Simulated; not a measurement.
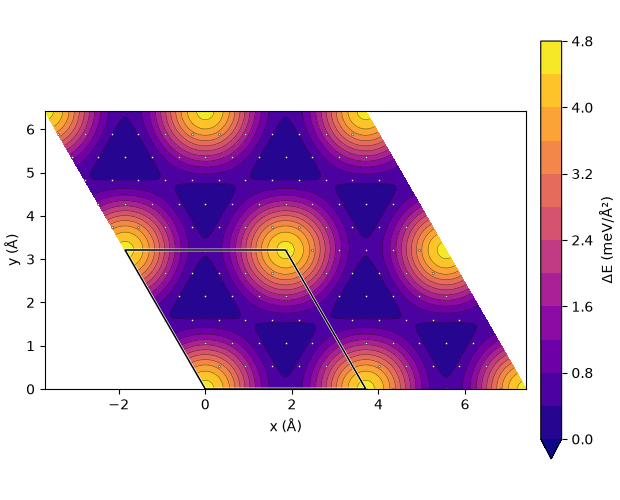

A bilayer of two PtSe₂ sheets (1T type) (6 atoms in the cell). 
- The upper layer of a bilayer is slid over the lower one; relaxed at each slide: nothing; the origin of the map has Se4 above Se3; the distance between the facing planes is held at 3.51 Å.
- Places are given modulo a cell vector. The map is drawn in real space over the plane of the slide.
- The scan uses a 6 × 6 grid; 10 points were computed and 26 follow by symmetry.
- All energies are given in meV/Å² relative to the lowest grid point.
- At a held distance the lowest stacking need not be the one that binds best once the distance relaxes.
- This map comes from DFT PBE+D3(BJ), scalar-relativistic, plane waves, PAW. Settings: cutoff 420 eV, k-mesh 9×9×1, gaussian smearing 0.05 eV, no spin polarisation.

Drawn: filled contours, dots at the grid points, the outline of one cell of the 2 × 2 shown. Between grid points the surface is interpolated.

The lowest grid point is at (2/6, 4/6) of the cell vectors. A higher local minimum lies near (4/6, 2/6) of the cell vectors (0.11 meV/Å² above the lowest at that grid point). The highest grid point, (0/6, 0/6) of the cell vectors, lies 4.53 meV/Å² above the lowest. On the interpolated surface the easiest way out of the lowest well to the well at (4/6, 2/6) of the cell vectors passes a barrier of about 0.43 meV/Å². Facing atoms of the upper layer at the lowest point: Se above Se of a deeper plane, the Pt behind them above Pt; at the highest: Se above Se, the Pt behind them above Se.

The scan is repeated with relaxation at each point (the heights of all atoms); all else is set up alike. 

What does this change do to the map?

The lowest place stays at (2/6, 4/6) of the cell vectors. The span from the lowest to the highest grid point grows from 4.53 to 16.97 meV/Å². The easiest pass out of the lowest well goes from about 0.43 to about 8.1 meV/Å² on the interpolated surfaces. Higher wells of the new map: (4/6, 2/6) of the cell vectors, 7.50 meV/Å² up (that grid point lay 0.11 meV/Å² up before). In the new map: facing atoms of the upper layer at the lowest point: Se above Se of a deeper plane, the Pt behind them above Pt; at the highest: Se above Se, the Pt behind them above Se. The relaxed distance between the facing planes is 2.41 Å at the lowest and 3.53 Å at the highest point.

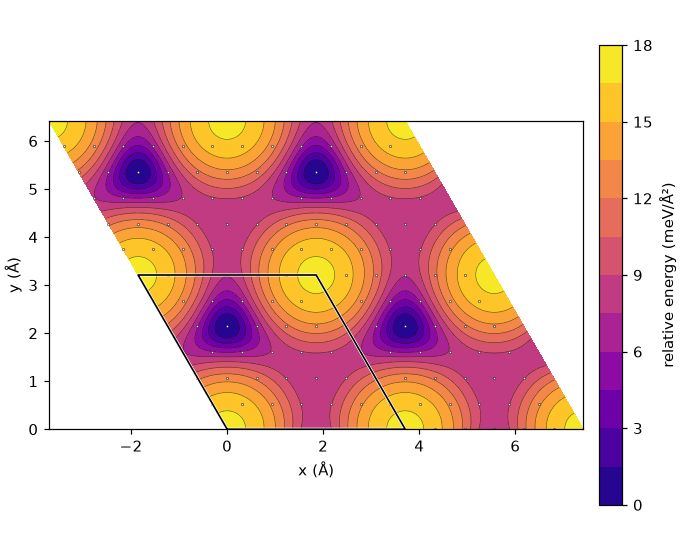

The map after the change, on a colour scale of its own. In the figure: filled contours, dots at the grid points, the outline of one cell of the 2 × 2 shown. Between grid points the surface is interpolated.

PAW datasets: the set soft_1.

Run times: of two timed runs behind this (inputs of 6 atoms), the shorter needed 4.9 min of wall time and the longer 24 min, on 2 threads of Arm Neoverse V1. Launch command: `dft run input.yaml --threads 2 --pin off --max-ram 6144MiB --backend cpu --events-out ev --progress --plain --runs-dir out`. The hosts were shared, and the program was a development build.
